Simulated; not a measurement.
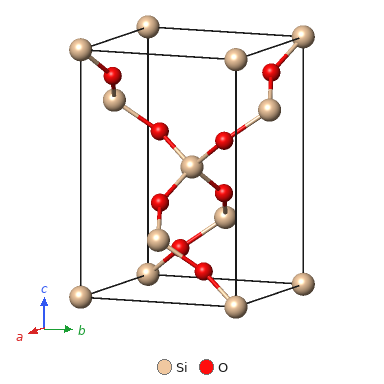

System: SiO₂, space group I-42d (No. 122). The picture shows the cell.

Structure:
```yaml
crystal:
  lattice:
    - [4.94878, 0.00000, 0.00000]
    - [0.00000, 4.94878, 0.00000]
    - [0.00000, 0.00000, 7.31785]
  atoms:
    - { symbol: Si, position: [0.00000, 0.00000, 0.00000] }
    - { symbol: Si, position: [0.00000, 0.50000, 0.25000] }
    - { symbol: Si, position: [0.50000, 0.50000, 0.50000] }
    - { symbol: Si, position: [0.50000, 0.00000, 0.75000] }
    - { symbol: O, position: [0.09746, 0.25000, 0.12500] }
    - { symbol: O, position: [0.25000, 0.59746, 0.37500] }
    - { symbol: O, position: [0.75000, 0.40254, 0.37500] }
    - { symbol: O, position: [0.90254, 0.75000, 0.12500] }
    - { symbol: O, position: [0.59746, 0.75000, 0.62500] }
    - { symbol: O, position: [0.75000, 0.09746, 0.87500] }
    - { symbol: O, position: [0.25000, 0.90254, 0.87500] }
    - { symbol: O, position: [0.40254, 0.25000, 0.62500] }
```

Method: energy, stress and cell of a relaxed crystal along a series of strains, atoms and what the cell freedom names relaxed within the symmetry; plane waves with PAW datasets, Γ-centred k mesh; energies extrapolated to zero smearing. Level: r2SCAN, no spin polarisation.

- wave cutoff: 500 eV
- k mesh: 6×6×4
- occupations: Gaussian
- smearing width: 0.02 eV
- strain kind: biaxial in the ab plane
- cell freedom: length and tilt of c free

Predict the energy change against strain. The strain takes the values −3.0, −1.5, 0.0, 1.5 %.

The energy rises on both sides of the starting structure, which is therefore a minimum along this path. The energy change is 3.38 meV/atom at strain −3.0 % and 0.93 meV/atom at 1.5 %; the lowest computed point is at strain 0.0 % (0.00 meV/atom), and no other minimum shows.

| strain (%) | energy change (meV/atom) |
| --- | --- |
| −3.0 | 3.38 |
| −1.5 | 0.82 |
| 0.0 | 0.00 |
| 1.5 | 0.93 |

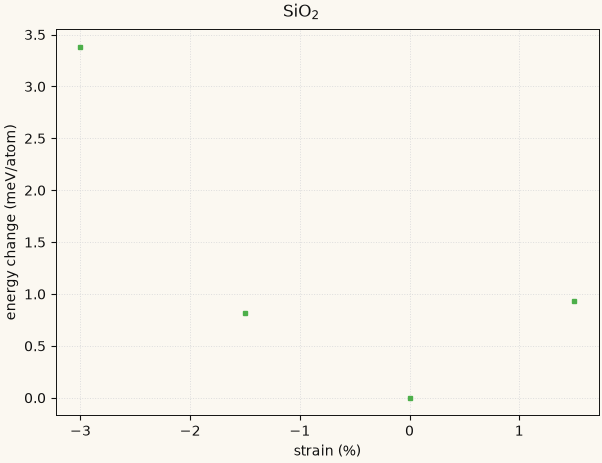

Wall-clock times with 12 atoms in the input: r2SCAN single point, 34 s; r2SCAN cell relaxation (3 runs), 4 to 4.5 min each. They ran on one thread of Arm Neoverse V2. Launch command: `dft run input.yaml --threads 1 --pin off --max-ram 2560MiB --backend cpu --events-out ev --progress --plain --runs-dir out`. The times give a sense of scale, and aren't a controlled comparison. The hosts were shared with other jobs. The program was a development build.
